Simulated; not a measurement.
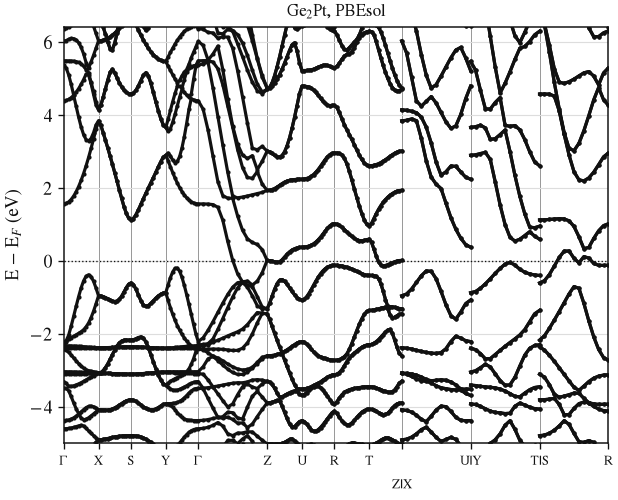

Describe the figure.

Band structure of Ge2Pt, space group Pnnm, 6 atoms in the cell. Level of theory: DFT PBEsol, scalar-relativistic, plane waves, PAW, no spin polarisation, 6×6×12 k mesh. Energies are counted from the Fermi level.

A metal: 4 bands cross the Fermi level along this path. At T the nearest levels lie 0.40 eV below and 0.59 eV above the Fermi level.

Spin-orbit coupling is left out, which matters for Pt.

The PBEsol single point behind this (6 atoms in its input) took 3.2 min (wall time) on one thread of Arm Neoverse V2, with a peak memory of 1.1 GiB. The host was shared with other jobs. The program was a development build.
